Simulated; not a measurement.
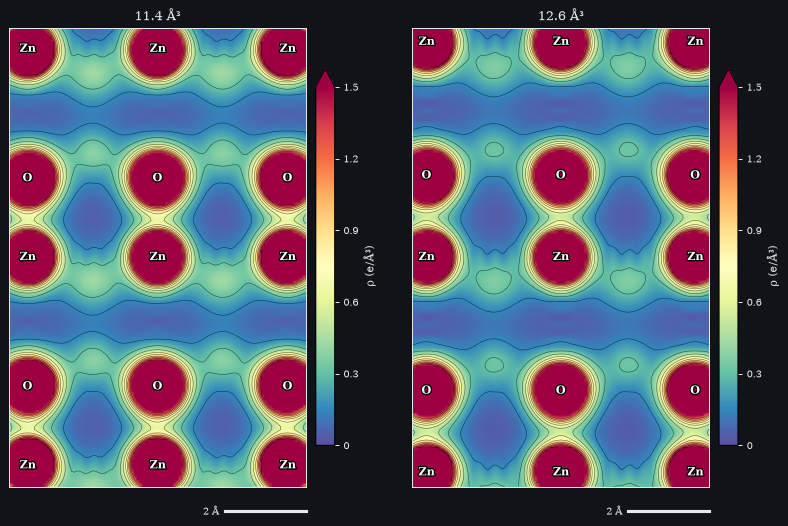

ZnO. The valence electron density of cells scaled evenly to different volumes (given per atom above each panel), on the (100) plane of each (indices in the axes of the cell below), at one length scale and on one colour scale.

Computed with Kohn-Sham DFT of a periodic cell, BPBE, built-in PAW.

Core electrons are frozen (PAW), and the valence fields are smoothed inside the atomic spheres.

The largest cell:

```
Zn O
1.0
     3.31304    0.00000    0.00000
    -1.65652    2.86917    0.00000
     0.00000    0.00000    5.30781
Zn O
2 2
Direct
  0.66667 0.33333 0.00000
  0.33333 0.66667 0.50000
  0.33333 0.66667 0.87901
  0.66667 0.33333 0.37901
```

| volume (Å³/atom) | Zn–O contact in the plane (Å) | ρ at its midpoint (e/Å³) | pressure (GPa) | gap on the mesh (eV) | 
| --- | --- | --- | --- | --- |
| 11.42 | 1.946 | 0.660 | 11.1 | 0.88 | 
| 12.14 | 1.986 | ? | ? | ? | 
| 12.61 | 2.012 | 0.547 | −3.2 | 0.74 | 

### Estimate the missing row, and compare with the calculation.

Over the known rows ln ρ falls by 2.85 per Å of Zn–O distance (the line through the two), which gives 0.589 e/Å³ at 1.986 Å; the calculation gives 0.580 e/Å³. For the pressure, a straight line in volume between the neighbouring rows gives 2.4 GPa; the calculation gives 1.7, lower because pressure rises ever faster on compression. For the gap on the mesh, a straight line in volume between the neighbouring rows gives 0.80 eV; the calculation gives 0.79.

Run times: 3 timed runs behind this (BPBE single point; inputs of 4 atoms) took 2.6 to 3.2 s of wall time each, on 2 threads of Arm Neoverse V1. Launch command: `dft run input.yaml --threads 2 --pin off --max-ram 5120MiB --backend cpu --events-out ev --progress --plain --runs-dir out`. The hosts were shared with other jobs. The program was a development build.
